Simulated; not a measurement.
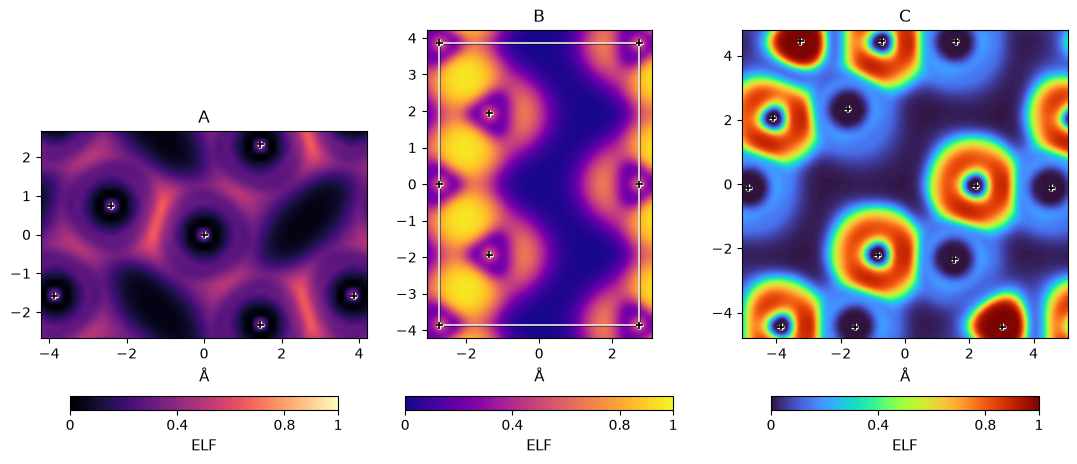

The electron localisation function of 3 systems, each on a plane through atoms (crosses mark nuclei in the plane).

All numbers below come from an electronic-structure code, DFT PBE, scalar-relativistic, plane waves, PAW.

System 1: Zn16HS16 (cell charge −1, with a compensating background) (cell with a defect), the (101̄) plane of the calculation cell. 

System 2: Si, the (110) plane of the conventional cell. Space group Fd-3m; a cell that goes back to a database of computed crystals (as listed there, or changed since), not necessarily the ambient phase.

```
CELL_PARAMETERS angstrom
5.47009 0.00000 0.00000
0.00000 5.47009 0.00000
0.00000 0.00000 5.47009
ATOMIC_POSITIONS crystal
Si 0.25000 0.25000 0.25000
Si 0.75000 0.75000 0.25000
Si 0.75000 0.25000 0.75000
Si 0.25000 0.75000 0.75000
Si 0.00000 0.00000 0.00000
Si 0.50000 0.50000 0.00000
Si 0.50000 0.00000 0.50000
Si 0.00000 0.50000 0.50000
```

System 3: Ga, the (010) plane of the calculation cell. Space group Cmce; a cell that goes back to a database of computed crystals (as listed there, or changed since), not necessarily the ambient phase.

```yaml
crystal:
  lattice:
    - [7.73588, 0.00000, 0.00000]
    - [-3.86794, 6.69947, 0.00000]
    - [0.00000, 0.00000, 4.65025]
  atoms:
    - { symbol: Ga, position: [0.32256, 0.33333, 0.41988] }
    - { symbol: Ga, position: [0.98923, 0.66667, 0.41988] }
    - { symbol: Ga, position: [0.65590, 0.00000, 0.41988] }
    - { symbol: Ga, position: [0.51077, 0.33333, 0.91988] }
    - { symbol: Ga, position: [0.17744, 0.66667, 0.91988] }
    - { symbol: Ga, position: [0.84410, 0.00000, 0.91988] }
    - { symbol: Ga, position: [0.01077, 0.33333, 0.58012] }
    - { symbol: Ga, position: [0.67744, 0.66667, 0.58012] }
    - { symbol: Ga, position: [0.34410, 0.00000, 0.58012] }
    - { symbol: Ga, position: [0.82256, 0.33333, 0.08012] }
    - { symbol: Ga, position: [0.48923, 0.66667, 0.08012] }
    - { symbol: Ga, position: [0.15590, 0.00000, 0.08012] }
```

Question: Match each panel to its system.

Answer: Panel A is system 3, Ga: the plane holds Ga. Ga–Ga (2.52 Å): the ELF peaks at about 0.65 between the atoms. Panel B is system 2, Si: the plane holds Si. Si–Si (2.37 Å): the ELF peaks at about 0.95 between the atoms; localised, covalent bonding. Panel C is system 1, Zn16HS16: the plane holds Zn, S and H. Zn–S (2.30 Å): the ELF peaks at about 0.90 in the valence shell of S, 0.9 Å from its nucleus, and is about 0.60 at the midpoint.

Wall-clock times: PBE cell relaxation (2 runs, 2 to 12 atoms), 2.1 to 75 s each on 4 to 8 threads; PBE relaxation (33 atoms), 72 s on 4 threads. They ran on various Arm Neoverse and Intel Xeon processors. Launch command of the longest: `dft run input.yaml --threads 8 --pin off --max-ram 28672MiB --backend cpu --events-out ev --progress --plain --runs-dir out`. Each time covers all that its run computed. The hosts were shared, and the program was a development build.
